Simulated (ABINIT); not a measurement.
The calculation's input:

```
# Datasets: ground state, then fixed potential
ndtset 2

# Pseudopotentials
pp_dirpath "./"
pseudos "Zr.upf, S.upf"

# Structure
acell 3*1.0
rprim
     0.0000000000     4.9605310771     4.9605310771
     4.9605310771     0.0000000000     4.9605310771
     4.9605310771     4.9605310771     0.0000000000
ntypat 2
znucl 40 16
natom 2
typat 1 2
xred
     0.0000000000     0.0000000000     0.0000000000
     0.5000000000     0.5000000000     0.5000000000

# Plane-wave basis
ecut 897.975746 eV

# Exchange and correlation
ixc 11

# Bands and occupations
occopt 3
tsmear 0.00183747

# SCF cycle
nstep 100

# Output
iomode 3
prtwf 0
prteig 0
prtebands 0
prtden1 1
prtvha1 1
prtvclmb1 1
prtpot1 1
prtelf1 1

# Dataset 1
kptopt1 1
ngkpt1 9 9 9
nshiftk1 1
shiftk1 0.0 0.0 0.0
nband1 13
tolvrs1 1.0e-10

# Dataset 2: bands along G-X-W-K-G-L-U-W-L-K
iscf2 -2
getden2 1
nband2 17
nbdbuf2 2
tolwfr2 1.0e-12
kptopt2 -9
ndivsm2 6
prteig2 1
kptbounds2
     0.0000000000     0.0000000000     0.0000000000
     0.5000000000     0.0000000000     0.5000000000
     0.5000000000     0.2500000000     0.7500000000
     0.3750000000     0.3750000000     0.7500000000
     0.0000000000     0.0000000000     0.0000000000
     0.5000000000     0.5000000000     0.5000000000
     0.6250000000     0.2500000000     0.6250000000
     0.5000000000     0.2500000000     0.7500000000
     0.5000000000     0.5000000000     0.5000000000
     0.3750000000     0.3750000000     0.7500000000
```

Launched as:

```sh
abinit run.abi > log 2>&1
```

Below, planes, directions and counts refer to the conventional cell (a = 5.25 Å, b = 5.25 Å, c = 5.25 Å, α = 90.00°, β = 90.00°, γ = 90.00°).

Space group Fm-3m.

All numbers below come from Kohn-Sham DFT of a periodic cell, PBE, PseudoDojo NC SR PBE v0.4.1 standard (ABINIT).

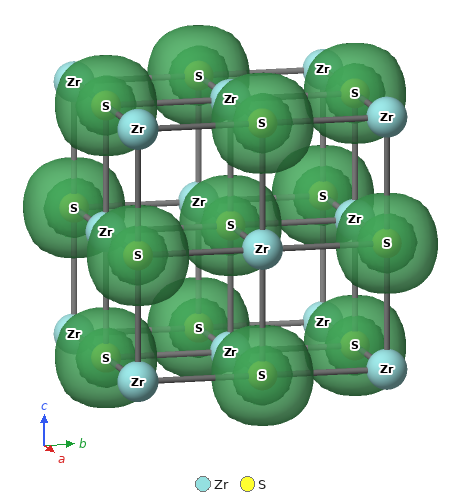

ZrS. Isosurface of the ELF at 0.75 (green), seen slightly off an axis. Only the valence region is drawn (cores and ρ < 0.01 e/Å³ removed). Sticks mark near contacts.

Core electrons are replaced by pseudopotentials, and the valence fields are smoothed inside the atomic spheres.

What do the ELF domains correspond to?

The surface consists of four regions wrapped around S (the valence shell of each), counted in one cell of 8 atoms. Regions shared between cells count once. Profiles from the grid: Zr–S (2.62 Å): the ELF peaks at about 0.85 in the valence shell of S, 0.8 Å from its nucleus, and is about 0.25 at the midpoint; no shared electron pair shows on this line.

Time and hardware: the PBE band structure behind this (2 atoms in its input) needed 97 s of wall time on one thread of Arm Neoverse V2. The host was shared with other jobs.
